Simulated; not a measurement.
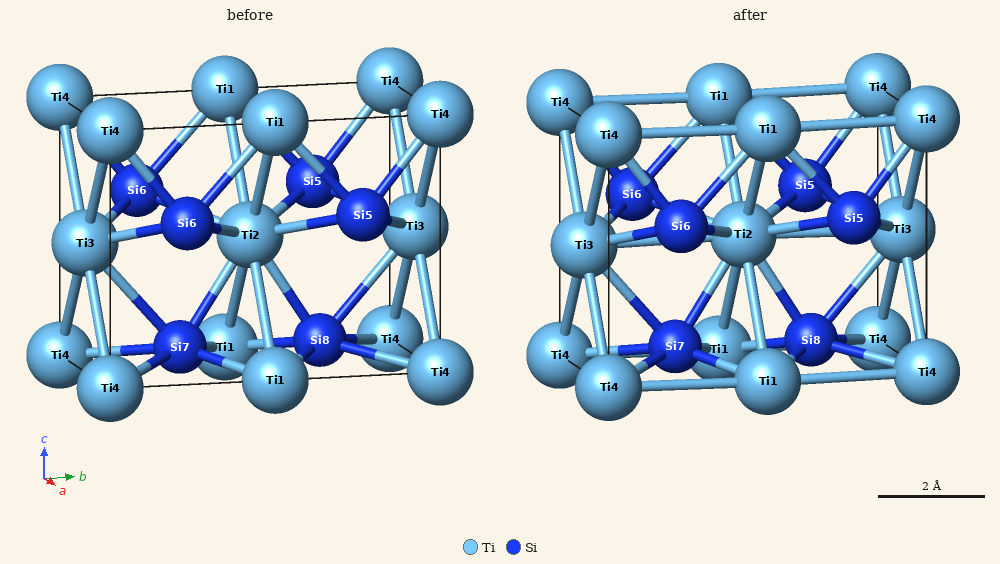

Left: solid TiSi (set up in Pmm2) in its unrelaxed database cell. Right: the same structure after one change, at the same scale. Style: ball-and-stick. Shown: the cell of the calculation, slightly off an axis.

Theory: DFT PBE, scalar-relativistic, plane waves, PAW. (plane-wave cutoff 420 eV; k-point mesh 10 × 6 × 8; occupations gaussian; smearing width 0.1 eV; no spin polarisation)

What distinguishes the right structure from the left one?

Answer. The cell is strained by −1.9 % along c, −3.2 % along a, −3.7 % along b (volume −8.5 %) and atoms are displaced by up to 0.05 Å (root mean square over those that move 0.03 Å) relative to the cell: Si5 0.04 Å along [0 2 −1], Ti2 0.05 Å along +c. No relaxation follows.

What does the change do?

Answer. Among the bonded contacts that change: Ti–Ti 3.075 → 2.933 to 3.073 Å, Ti–Ti 3.246 → 3.127 Å, Si–Ti 2.443 → 2.341 Å, Si–Ti 2.811 → 2.714 Å. The space group stays Pmm2 (No. 25). The energy rises by 221 meV per atom. Pressure: 17.6 GPa before, 37.1 GPa after. The principal stresses (compression positive) are 52.9 GPa along b, 41.6 GPa along a, 16.8 GPa along c. The largest forces, 3.7 eV/Å, act on Ti4, Si7 and Si8; on Si7 it points along −b. The forces have little in common with the displacements (cosine 0.11).

Of two timed runs behind this (PBE single point; inputs of 8 atoms), the shorter took 9.7 s of wall time and the longer 55 s, on 1 to 2 threads of AMD EPYC 9R45 (Zen 5), where recorded. Launch command of the longer: `dft run input.yaml --threads 1 --pin off --max-ram 2560MiB --backend cpu --events-out ev --progress --plain --runs-dir out`. Some hosts were shared, and the program was a development build.
